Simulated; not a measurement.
**NiSi: geometry relaxation (part 2 of 2)**

NiSi (P2₁3, 8 atoms in the cell); DFT r2SCAN, scalar-relativistic, plane waves, PAW, no spin polarisation; cutoff 500 eV, 8×8×8 k-mesh, Gaussian smearing of 0.1 eV. The structure derives from a Materials Project entry.

Geometry of the input (Å; fractional positions):
```
4.4198  0.0000  0.0000
0.0000  4.4198  0.0000
0.0000  0.0000  4.4198
Si 0.6531  0.1531  0.3469
Si 0.1531  0.3469  0.6531
Si 0.3469  0.6531  0.1531
Si 0.8469  0.8469  0.8469
Ni 0.3512  0.8512  0.6488
Ni 0.8512  0.6488  0.3512
Ni 0.6488  0.3512  0.8512
Ni 0.1488  0.1488  0.1488
```

**Output, continued**
```
--- Forces (eV/Å), atoms counted from 1 ---
  atom   1  Si    -0.00199389    -0.00199389     0.00199389
  atom   2  Si    -0.00199389     0.00199389    -0.00199389
  atom   3  Si     0.00199389    -0.00199389    -0.00199389
  atom   4  Si     0.00199389     0.00199389     0.00199389
  atom   5  Ni     0.00061554     0.00061554    -0.00061554
  atom   6  Ni     0.00061554    -0.00061554     0.00061554
  atom   7  Ni    -0.00061554     0.00061554     0.00061554
  atom   8  Ni    -0.00061554    -0.00061554    -0.00061554
  max |Σ_I F_I| component: 1.11e-16 eV/Å
--- Stress (GPa, compression-positive) ---
        6.651487       0.000000      -0.000000
        0.000000       6.651487       0.000000
       -0.000000       0.000000       6.651487
  P = ⅓ Tr σ = 6.6515 GPa (66.515 kbar)
--- Band table (eV; the first three rows and the last of 45) ---
  k-point 0: bands = ["-90.4841", "-90.4772", "-90.4772", "-90.4772", "-49.5267", "-49.5267", "-49.5267", "-49.5007", "-49.3898", "-49.3898", "-49.3898", "-49.3658", "-49.3658", "-49.3563", "-49.3563", "-49.3563", "2.0146", "7.9609", "7.9609", "7.9609", "10.5519", "10.5519", "10.5519", "12.3763", "12.3763", "12.3763", "13.0256", "13.0256", "13.0440", "13.3741", "13.3741", "13.3741", "13.7907", "13.7907", "13.7907", "14.9696", "14.9696", "14.9696", "15.0722", "15.0722", "15.7803", "15.7803", "15.7803", "18.8605", "18.8605", "18.8605", "19.0293", "19.0293", "19.7320", "19.7320", "19.7320", "21.3300", "22.4785"]
  k-point 1: bands = ["-90.4839", "-90.4780", "-90.4772", "-90.4767", "-49.5289", "-49.5270", "-49.5235", "-49.5014", "-49.3937", "-49.3908", "-49.3849", "-49.3656", "-49.3648", "-49.3576", "-49.3571", "-49.3555", "2.1378", "7.0918", "8.0434", "8.5590", "10.1254", "10.6204", "11.1805", "11.7991", "12.1416", "12.8948", "12.9148", "13.0520", "13.2148", "13.3102", "13.3809", "13.3912", "13.7124", "13.7693", "13.9781", "14.8527", "14.8534", "15.0449", "15.0822", "15.1408", "15.6073", "15.7338", "16.1247", "18.2023", "18.2943", "18.4861", "18.7557", "19.4715", "19.9934", "20.0220", "20.4143", "21.6464", "21.7782"]
  k-point 2: bands = ["-90.4833", "-90.4791", "-90.4770", "-90.4765", "-49.5301", "-49.5278", "-49.5195", "-49.5035", "-49.3963", "-49.3931", "-49.3794", "-49.3651", "-49.3624", "-49.3593", "-49.3590", "-49.3554", "2.5041", "6.0090", "8.2844", "9.0379", "9.9806", "10.7682", "11.1546", "11.7297", "11.8706", "12.6103", "13.0922", "13.1097", "13.3320", "13.3753", "13.4200", "13.4814", "13.7060", "13.7726", "14.0962", "14.5954", "14.7969", "14.9733", "15.1125", "15.1882", "15.5364", "15.6012", "16.6585", "17.6744", "17.7676", "17.8919", "18.5177", "19.8817", "20.2916", "20.3587", "21.1363", "21.9761", "22.3969"]
  k-point 44: bands = ["-90.4790", "-90.4790", "-90.4790", "-90.4790", "-49.5209", "-49.5209", "-49.5209", "-49.5209", "-49.3872", "-49.3872", "-49.3872", "-49.3872", "-49.3550", "-49.3550", "-49.3550", "-49.3550", "6.5895", "6.5895", "6.5895", "6.5895", "9.0250", "9.0250", "9.0250", "9.0250", "13.0170", "13.0170", "13.0170", "13.0170", "13.3039", "13.3039", "13.3039", "13.3039", "14.6044", "14.6044", "14.6044", "14.6044", "14.6343", "14.6343", "14.6343", "14.6343", "15.5715", "15.5715", "15.5715", "15.5715", "22.4322", "22.4322", "22.4322", "22.4322", "22.5328", "22.5328", "22.5328", "22.5328", "24.4832"]
--- Relaxed structure (3 steps of the walk, 3 accepted, 0 SCFs on fresh bases) ---
  F+E_penalty+E_count = -25940.32124884 eV   max|allowed force component| = 1.993e-3 eV/Å
  atoms:
    - { symbol: Si, position: [0.6529173876907726, 0.1529173876907726, 0.34708261230922743] }
    - { symbol: Si, position: [0.1529173876907726, 0.34708261230922743, 0.6529173876907726] }
    - { symbol: Si, position: [0.34708261230922743, 0.6529173876907726, 0.1529173876907726] }
    - { symbol: Si, position: [0.8470826123092275, 0.8470826123092275, 0.8470826123092275] }
    - { symbol: Ni, position: [0.35067313616790863, 0.8506731361679086, 0.6493268638320915] }
    - { symbol: Ni, position: [0.8506731361679086, 0.6493268638320915, 0.35067313616790863] }
    - { symbol: Ni, position: [0.6493268638320915, 0.35067313616790863, 0.8506731361679086] }
    - { symbol: Ni, position: [0.14932686383209143, 0.14932686383209143, 0.14932686383209143] }
```

**Trajectory as extended XYZ (Å, eV, eV/Å), 3 frames, from step=1 to step=3**
```
8
Lattice="4.4198 0.0000 0.0000 0.0000 4.4198 0.0000 0.0000 0.0000 4.4198" Properties=species:S:1:pos:R:3:forces:R:3 step=1 energy=-25940.32097
Si    2.8864    0.6765    1.5334   -0.0079  -0.0079   0.0079
Si    0.6765    1.5334    2.8864   -0.0079   0.0079  -0.0079
Si    1.5334    2.8864    0.6765    0.0079  -0.0079  -0.0079
Si    3.7433    3.7433    3.7433    0.0079   0.0079   0.0079
Ni    1.5525    3.7624    2.8674   -0.0166  -0.0166   0.0166
Ni    3.7624    2.8674    1.5525   -0.0166   0.0166  -0.0166
Ni    2.8674    1.5525    3.7624    0.0166  -0.0166  -0.0166
Ni    0.6575    0.6575    0.6575    0.0166   0.0166   0.0166
8
Lattice="4.4198 0.0000 0.0000 0.0000 4.4198 0.0000 0.0000 0.0000 4.4198" Properties=species:S:1:pos:R:3:forces:R:3 step=2 energy=-25940.32106
Si    2.8862    0.6763    1.5336   -0.0060  -0.0060   0.0060
Si    0.6763    1.5336    2.8862   -0.0060   0.0060  -0.0060
Si    1.5336    2.8862    0.6763    0.0060  -0.0060  -0.0060
Si    3.7435    3.7435    3.7435    0.0060   0.0060   0.0060
Ni    1.5520    3.7620    2.8678   -0.0137  -0.0137   0.0137
Ni    3.7620    2.8678    1.5520   -0.0137   0.0137  -0.0137
Ni    2.8678    1.5520    3.7620    0.0137  -0.0137  -0.0137
Ni    0.6579    0.6579    0.6579    0.0137   0.0137   0.0137
8
Lattice="4.4198 0.0000 0.0000 0.0000 4.4198 0.0000 0.0000 0.0000 4.4198" Properties=species:S:1:pos:R:3:forces:R:3 step=3 energy=-25940.32125
Si    2.8858    0.6759    1.5341   -0.0020  -0.0020   0.0020
Si    0.6759    1.5341    2.8858   -0.0020   0.0020  -0.0020
Si    1.5341    2.8858    0.6759    0.0020  -0.0020  -0.0020
Si    3.7440    3.7440    3.7440    0.0020   0.0020   0.0020
Ni    1.5499    3.7598    2.8699    0.0006   0.0006  -0.0006
Ni    3.7598    2.8699    1.5499    0.0006  -0.0006   0.0006
Ni    2.8699    1.5499    3.7598   -0.0006   0.0006   0.0006
Ni    0.6600    0.6600    0.6600   -0.0006  -0.0006  -0.0006
```

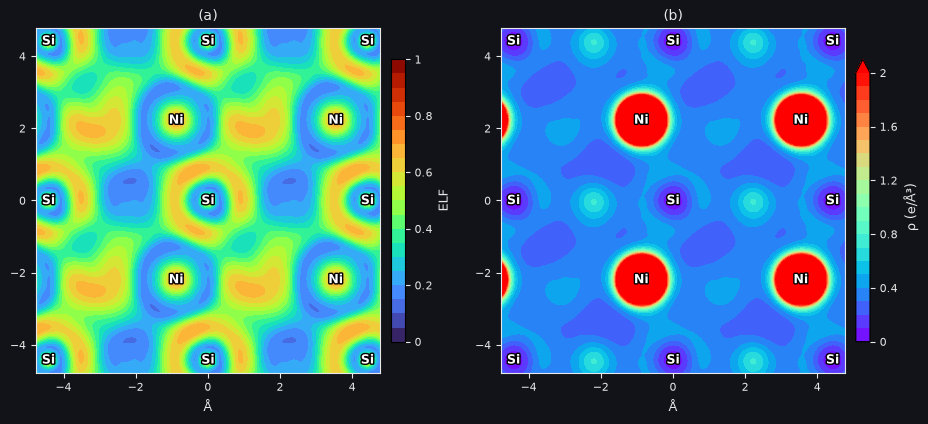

(a) ELF; (b) valence charge density (pseudo) on the (100) plane of the conventional cell. The section cuts through Si and Ni sites. Si–Ni (2.39 Å): the density is about 0.43 e/Å³ at the midpoint; the ELF is about 0.50 at the midpoint. Away from the nuclei the density in this plane falls to 0.21 e/Å³ at its lowest. The strong features right at Ni lie inside the PAW spheres (semicore, d or f shells) and say nothing about bonding. The plotted fields are those of the smooth pseudo-waves, so they aren't physical inside the PAW spheres.

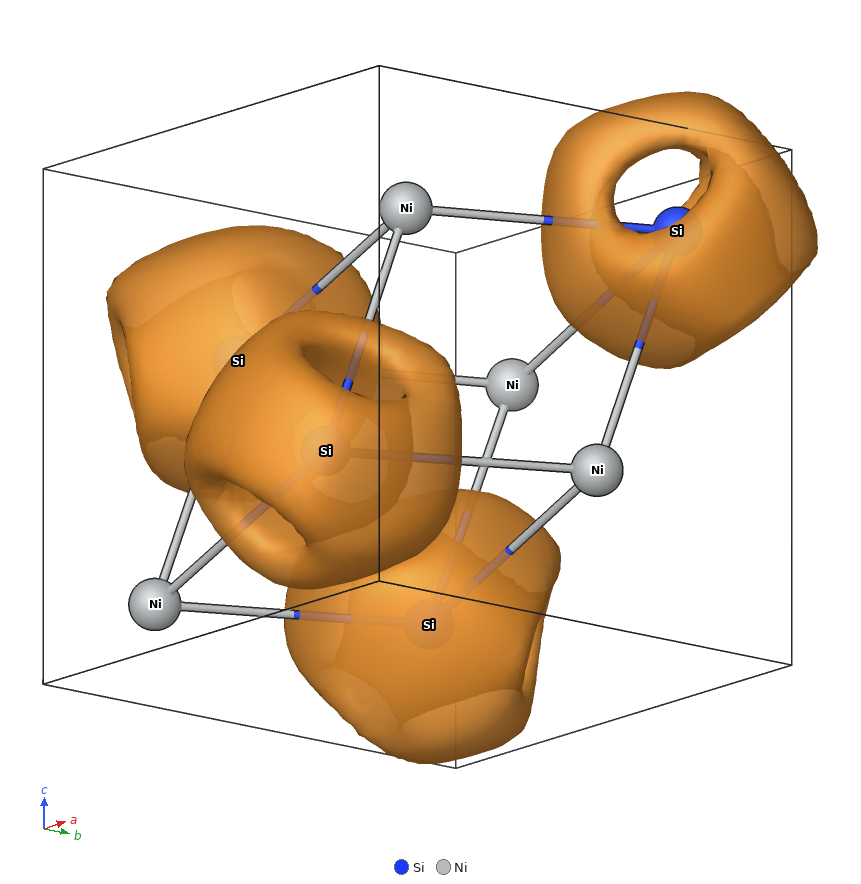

Isosurface of the electron localisation function at 0.55 (orange), seen at an oblique angle. Core shells and regions of very low density are left out. Sticks mark near contacts. The outline is the cell set on symmetry axes. Values along some short contacts: Si–Ni (2.31 Å): the ELF is about 0.45 at the midpoint. Si–Ni (2.36 Å): the ELF is about 0.45 at the midpoint.

**Results in brief**

- outcome: converged
- space group (tolerance 0.01 Å): P2₁3 (198)
- electrons treated: 88
- free energy: −25940.3212 eV
- Fermi energy: 17.640 eV
- gap on the k-point mesh: none (metallic)
- pressure: 6.65 GPa
- final volume: 86.34 Å³
- largest force (length of the vector) at the end: 0.003 eV/Å
- final cell: a = 4.420 Å, b = 4.420 Å, c = 4.420 Å, α = 90.00°, β = 90.00°, γ = 90.00°
- wall time: 56 s (CPU time 3.4 min)
- peak memory: 0.79 GiB

**Remarks**

Warnings of the run: the SCF threshold is looser than advised for the printed stress. The run has no spin polarisation, so a magnetic state may lie lower. The cell is under a pressure of 6.7 GPa at this level, so it is not at its volume of zero pressure.

Hardware: 4 threads of Intel Xeon at 2.7 GHz. The host was shared with other jobs. The program was a development build.
